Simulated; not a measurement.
# What a change does: band-structure calculation on BaO

System: BaO (Fm-3m, 2 atoms in the cell).
Method of the first run: DFT PBE0, scalar-relativistic, plane waves, PAW, no spin polarisation.

The structure derives from an entry of the Crystallography Open Database. Text and figures count atoms from 1; the logs count them from 0 in places.

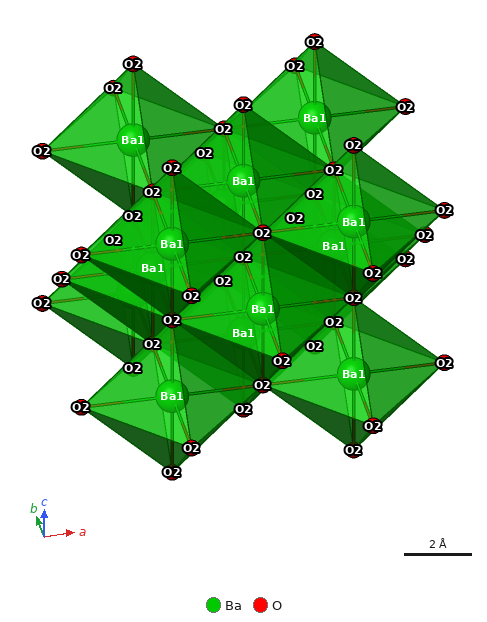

Fig. 1: The input geometry (polyhedral view of the cell 4 times as large as that of the calculation, set on its symmetry axes, seen at an oblique angle; polyhedra are completed across the faces of the cell; atoms are numbered from 1 in the order of the input).

Input file, the first run:
```yaml
crystal:
  lattice:
    - [0.0, 2.7866632411, 2.7866632411]
    - [2.7866632411, 0.0, 2.7866632411]
    - [2.7866632411, 2.7866632411, 0.0]
  atoms:
    - { symbol: Ba, position: [0.0, 0.0, 0.0] }
    - { symbol: O, position: [0.5, 0.5, 0.5] }
basis:
  ecutwfc: 420
kpoints:
  mp_grid: { grid: [6, 6, 6] }
  band_path:
    path:
      - [[0.0, 0.0, 0.0], [0.5, 0.0, 0.5], [0.625, 0.25, 0.625]]
      - [[0.375, 0.375, 0.75], [0.0, 0.0, 0.0], [0.5, 0.5, 0.5], [0.5, 0.25, 0.75], [0.5, 0.0, 0.5]]
    npoints: 4
hamiltonian:
  xc: pbe0
scf:
  occupations: { method: gaussian, width: 0.02 }
output:
  forces: true
  stress: true
  eigenvalues: true
  populations: true
  dos: { projected: true, de: 0.02 }
  bader: false
  write_density: true
  write_potential: true
  elf: true
  volumetric_format: npy
```

Launched with:
```bash
dft run input.yaml --threads 2 --pin off --max-ram 5120MiB --backend cpu --events-out ev --progress --plain --runs-dir out
```

Hardware: 2 threads of Arm Neoverse V2, 24 GiB of memory available, shared host.

Output, shortened to warnings, some set-up lines, iterations and results (the first run):
```
Warning: output.stress: scf.convergence.dr2_threshold = 1e-7 eV (the SCF's general default) is looser than the 2e-10 eV advised for a printed stress (1e-10 eV for each atom of the cell: 2). What an SCF threshold leaves in a stress goes as its square root, and in the free energy as the threshold itself, and one threshold admits the most on a small cell: of the crystals measured, under no hybrid …
Warning: output.stress: scf.exx.energy_threshold = 1e-6 eV is looser than the 2e-8 eV advised for a stress under a hybrid functional (1e-8 eV for each atom of the cell: 2). Every SCF of the exchange loop can meet its threshold on dr2 while the loop round them stops early: no threshold on dr2 bounds what that leaves in the stress. Set scf.exx.energy_threshold to 2e-8 eV or tighter. The threshold …
Basis set: ecut = 420 eV, 869 PW (Γ), exchange–correlation on 54×54×54 points (8 copies of the dense FFT grid, shifted against one another)
Symmetry: 48 space group operations
k-points: 16 of 216
Initial density: superposition of atomic densities (neutral atoms: chi_scale 0, normalization atom), corrected by the library's trained network
[...]
SCF iter   1: F=—  HF=-6519.545847 eV  |F-HF|=—  |Δ(HF+E_count)|=         —  Δρ=1.02e-3  dr2=4.34e-4  ethr=1.77e-3  ⟨swp⟩=2.0  Hψ=1632  notcnv=0
SCF iter   2: F=-6519.546257 eV  HF=-6519.546166 eV  |F-HF|=9.04e-5  |Δ(HF+E_count)|=   3.19e-4  Δρ=3.53e-4  dr2=4.02e-5  ethr=2.51e-7  ⟨swp⟩=3.8  Hψ=1014  notcnv=0  defer=6
SCF 1 stopped early in 2 iterations: F = -6519.546257 eV  dr2 = 4.02e-5
SCF iter   1: F=—  HF=-6523.172135 eV  |F-HF|=—  |Δ(HF+E_count)|=         —  Δρ=7.78e-3  dr2=5.11e-2  ethr=2.51e-6  ⟨swp⟩=10.4  Hψ=1158  notcnv=0
SCF iter   2: F=—  HF=-6523.163416 eV  |F-HF|=—  |Δ(HF+E_count)|=   8.72e-3  Δρ=9.13e-3  dr2=2.79e-2  ethr=2.51e-6  ⟨swp⟩=6.8  Hψ=913  notcnv=0  defer=2
SCF iter   3: F=—  HF=-6523.157431 eV  |F-HF|=—  |Δ(HF+E_count)|=   5.98e-3  Δρ=1.86e-3  dr2=2.52e-3  ethr=2.51e-6  ⟨swp⟩=6.0  Hψ=714  notcnv=0
SCF iter   4: F=—  HF=-6523.165105 eV  |F-HF|=—  |Δ(HF+E_count)|=   7.67e-3  Δρ=1.22e-3  dr2=1.23e-3  ethr=2.51e-6  ⟨swp⟩=5.1  Hψ=662  notcnv=0
SCF iter   5: F=—  HF=-6523.164784 eV  |F-HF|=—  |Δ(HF+E_count)|=   3.21e-4  Δρ=1.60e-4  dr2=2.94e-5  ethr=2.51e-6  ⟨swp⟩=3.6  Hψ=418  notcnv=0  defer=1
SCF iter   6: F=-6523.164899 eV  HF=-6523.164902 eV  |F-HF|=2.58e-6  |Δ(HF+E_count)|=   1.18e-4  Δρ=9.50e-5  dr2=5.66e-6  ethr=8.15e-8  ⟨swp⟩=4.2  Hψ=575  notcnv=0  defer=1
SCF 2 stopped early in 6 iterations: F = -6523.164899 eV  dr2 = 5.66e-6
SCF iter   1: F=—  HF=-6523.164884 eV  |F-HF|=—  |Δ(HF+E_count)|=         —  Δρ=3.60e-5  dr2=3.89e-7  ethr=6.90e-7  ⟨swp⟩=5.4  Hψ=518  notcnv=0
SCF iter   2: F=—  HF=-6523.164885 eV  |F-HF|=—  |Δ(HF+E_count)|=   9.40e-7  Δρ=3.21e-5  dr2=5.50e-7  ethr=2.08e-9  ⟨swp⟩=5.0  Hψ=661  notcnv=0
SCF iter   3: F=-6523.164885 eV  HF=-6523.164885 eV  |F-HF|=3.84e-9  |Δ(HF+E_count)|=   1.46e-7  Δρ=5.66e-6  dr2=1.29e-8  ethr=2.08e-9  ⟨swp⟩=3.0  Hψ=368  notcnv=0
SCF 3 converged in 3 iterations: F = -6523.164885 eV  dr2 = 1.29e-8
  Residual-converged pass: ⟨swp⟩=4.6  Hψ=541  notcnv=0  max |occ|·‖R‖ = 2.4e-6 eV (tolerance 2.4e-6 eV)  dr2=1.28e-8  dr2_onsite=5.00e-10  max |Δocc| = 0.0e0
hybrid outer 2: dexx = +4.316e-7 eV, tail = 3.40e-8 eV, Δε = 3.13e-3 eV (about 1.71e-4 eV left of the loop's levels)
NSCF: frozen V_eff on 26 k-points
hybrid SCF converged: 2 outer / 9 inner (+2 warm-up), last move |dexx| = 4.32e-7 eV, tail = 3.40e-8 eV
Stability not checked: this state was not tested for a lower state beside it, because the functional holds exact exchange (a hybrid, or Hartree-Fock), whose exchange loop this test does not read (fock_operator; see scf.lower_state_search)
Free energy (F): -6523.164885 eV
Frozen-core exchange: fock
Harris-Foulkes:  -6523.164885 eV  (|F-HF|=3.84e-9)
Internal energy: -6523.164885 eV  (E = F + TS)
E sigma→0 (E₀):  -6523.164885 eV
Fermi energy:    9.050391 eV
--- Per-component energies (eV) ---
  E_band       = -48.956143
  E_kinetic    = 345.311995
  E_local      = -570.261562  (includes V_loc(G=0)·N_el)
  E_nonlocal   = 103.415932
  E_hartree    = 203.821354
  E_xc         = -188.338061
  E_vxc        = -179.851460  (∫ρ·V_xc dr)
  E_exx        = -44.840382  (= α·E_x^exact, valence–valence)
  E_paw        = -5397.655000  (= ΣΔE_a)
  E_vpaw       = -65.534771  (= ΣTr[D̂ρ^β])
  E_aug_tail   = 0.002363  (compensation charges beyond the density's cutoff)
  E_ewald      = -974.443622
  E_core_change = -0.177934  (= ΣΔE_core)
  E_smearing   = -0.000000  (= −TS)
  E_closure    = 0.000032  (closes the sum)
  Σ components = -6523.164885   (vs F -6523.164885, Δ=-9.09e-13)
--- Forces (eV/Å), atoms counted from 1 ---
  atom   1  Ba     0.00000000     0.00000000     0.00000000
  atom   2  O      0.00000000     0.00000000     0.00000000
  max |Σ_I F_I| component: 3.08e-29 eV/Å
--- Stress (GPa, compression-positive) ---
       -1.648250      -0.000000       0.000000
        0.000000      -1.648250      -0.000000
       -0.000000       0.000000      -1.648250
  P = ⅓ Tr σ = -1.6483 GPa (-16.483 kbar)
--- Löwdin populations: 2 sites ---
  site symbol       q [e]
     0     Ba      8.2852
     1      O      7.3858
  spilling = 0.020563 (of n_electrons = 16.000000)
```

The second run used a changed input.

The two runs side by side:

| quantity | the first run | the second run |
| --- | --- | --- |
| outcome | converged | converged |
| free energy per atom (eV) | −3261.5824 | −3262.0539 |
| gap on the mesh (eV) | 4.11 | 3.37 |
| pressure (GPa) | −1.65 | −1.62 |
| largest force (eV/Å) | 0.000 | 0.000 |
| SCF iterations | 11 | 12 |
| irreducible k-points | 16 | 16 |
| plane waves at Γ | 869 | 869 |
| wall time (shared host) | 2.1 min | 2.1 min |

Which change of the input explains these differences?

The change (lines with − go, lines with + come):
```diff
-  xc: pbe0
+  xc: hse06
```

The total energies belong to different methods, so their difference says nothing on which is more stable or more accurate. The gap on the mesh goes from 4.11 to 3.37 eV. The functional changes from PBE0 to HSE06. The SCF takes 12 iterations against 11.

Output, shortened to warnings, some set-up lines, iterations and results (the second run):
```
Warning: output.stress: scf.convergence.dr2_threshold = 1e-7 eV (the SCF's general default) is looser than the 2e-10 eV advised for a printed stress (1e-10 eV for each atom of the cell: 2). What an SCF threshold leaves in a stress goes as its square root, and in the free energy as the threshold itself, and one threshold admits the most on a small cell: of the crystals measured, under no hybrid …
Warning: output.stress: scf.exx.energy_threshold = 1e-6 eV is looser than the 2e-8 eV advised for a stress under a hybrid functional (1e-8 eV for each atom of the cell: 2). Every SCF of the exchange loop can meet its threshold on dr2 while the loop round them stops early: no threshold on dr2 bounds what that leaves in the stress. Set scf.exx.energy_threshold to 2e-8 eV or tighter. The threshold …
Basis set: ecut = 420 eV, 869 PW (Γ), exchange–correlation on 54×54×54 points (8 copies of the dense FFT grid, shifted against one another)
Symmetry: 48 space group operations
k-points: 16 of 216
Initial density: superposition of atomic densities (neutral atoms: chi_scale 0, normalization atom), corrected by the library's trained network
[...]
SCF iter   1: F=—  HF=-6519.545547 eV  |F-HF|=—  |Δ(HF+E_count)|=         —  Δρ=1.02e-3  dr2=4.35e-4  ethr=1.77e-3  ⟨swp⟩=12.8  Hψ=1248  notcnv=0
SCF iter   2: F=-6519.546366 eV  HF=-6519.546277 eV  |F-HF|=8.84e-5  |Δ(HF+E_count)|=   7.30e-4  Δρ=3.69e-4  dr2=4.43e-5  ethr=2.72e-6  ⟨swp⟩=5.9  Hψ=767  notcnv=0  defer=11
SCF 1 stopped early in 2 iterations: F = -6519.546366 eV  dr2 = 4.43e-5
SCF iter   1: F=—  HF=-6524.117422 eV  |F-HF|=—  |Δ(HF+E_count)|=         —  Δρ=8.05e-3  dr2=5.45e-2  ethr=2.77e-6  ⟨swp⟩=10.6  Hψ=1159  notcnv=0
SCF iter   2: F=—  HF=-6524.109973 eV  |F-HF|=—  |Δ(HF+E_count)|=   7.45e-3  Δρ=1.01e-2  dr2=3.46e-2  ethr=2.77e-6  ⟨swp⟩=6.7  Hψ=899  notcnv=0  defer=2
[... 5 lines ...]
SCF iter   1: F=—  HF=-6524.107774 eV  |F-HF|=—  |Δ(HF+E_count)|=         —  Δρ=6.64e-5  dr2=1.64e-6  ethr=3.83e-7  ⟨swp⟩=6.1  Hψ=560  notcnv=0
SCF iter   2: F=—  HF=-6524.107774 eV  |F-HF|=—  |Δ(HF+E_count)|=   1.05e-7  Δρ=1.15e-5  dr2=5.50e-8  ethr=9.98e-9  ⟨swp⟩=3.9  Hψ=422  notcnv=0
SCF iter   3: F=—  HF=-6524.107774 eV  |F-HF|=—  |Δ(HF+E_count)|=   1.62e-7  Δρ=5.79e-6  dr2=1.41e-8  ethr=2.79e-10  ⟨swp⟩=5.1  Hψ=671  notcnv=0
SCF iter   4: F=-6524.107774 eV  HF=-6524.107774 eV  |F-HF|=3.12e-9  |Δ(HF+E_count)|=   4.41e-9  Δρ=2.72e-6  dr2=4.49e-9  ethr=8.52e-11  ⟨swp⟩=2.9  Hψ=364  notcnv=0  defer=4
SCF 3 converged in 4 iterations: F = -6524.107774 eV  dr2 = 4.49e-9
  Residual-converged pass: ⟨swp⟩=3.2  Hψ=450  notcnv=0  max |occ|·‖R‖ = 2.3e-6 eV (tolerance 2.4e-6 eV)  dr2=4.02e-9  dr2_onsite=4.60e-11  max |Δocc| = 0.0e0
hybrid outer 2: dexx = +1.374e-7 eV, tail = 1.12e-8 eV, Δε = 1.51e-3 eV (about 6.27e-5 eV left of the loop's levels)
NSCF: frozen V_eff on 26 k-points
hybrid SCF converged: 2 outer / 10 inner (+2 warm-up), last move |dexx| = 1.37e-7 eV, tail = 1.12e-8 eV
Stability not checked: this state was not tested for a lower state beside it, because the functional holds exact exchange (a hybrid, or Hartree-Fock), whose exchange loop this test does not read (fock_operator; see scf.lower_state_search)
Free energy (F): -6524.107774 eV
Frozen-core exchange: fock
Harris-Foulkes:  -6524.107774 eV  (|F-HF|=3.12e-9)
Internal energy: -6524.107774 eV  (E = F + TS)
E sigma→0 (E₀):  -6524.107774 eV
Fermi energy:    9.076347 eV
--- Per-component energies (eV) ---
  E_band       = -42.468244
  E_kinetic    = 345.392081
  E_local      = -570.298470  (includes V_loc(G=0)·N_el)
  E_nonlocal   = 103.386984
  E_hartree    = 203.880682
  E_xc         = -195.981242
  E_vxc        = -185.982943  (∫ρ·V_xc dr)
  E_exx        = -38.220707  (= α·E_x^exact, valence–valence)
  E_paw        = -5397.650947  (= ΣΔE_a)
  E_vpaw       = -66.286971  (= ΣTr[D̂ρ^β])
  E_aug_tail   = 0.002359  (compensation charges beyond the density's cutoff)
  E_ewald      = -974.443622
  E_core_change = -0.174887  (= ΣΔE_core)
  E_smearing   = -0.000000  (= −TS)
  E_closure    = -0.000004  (closes the sum)
  Σ components = -6524.107774   (vs F -6524.107774, Δ=0.00e0)
--- Forces (eV/Å), atoms counted from 1 ---
  atom   1  Ba    -0.00000000     0.00000000     0.00000000
  atom   2  O      0.00000000    -0.00000000     0.00000000
  max |Σ_I F_I| component: 3.37e-29 eV/Å
--- Stress (GPa, compression-positive) ---
       -1.622722       0.000000      -0.000000
       -0.000000      -1.622722       0.000000
       -0.000000       0.000000      -1.622722
  P = ⅓ Tr σ = -1.6227 GPa (-16.227 kbar)
--- Löwdin populations: 2 sites ---
  site symbol       q [e]
     0     Ba      8.2848
     1      O      7.3853
  spilling = 0.020617 (of n_electrons = 16.000000)
```

For both runs: Warnings: the exchange loop's threshold is looser than advised for the stress; the SCF threshold is looser than advised for the printed stress.
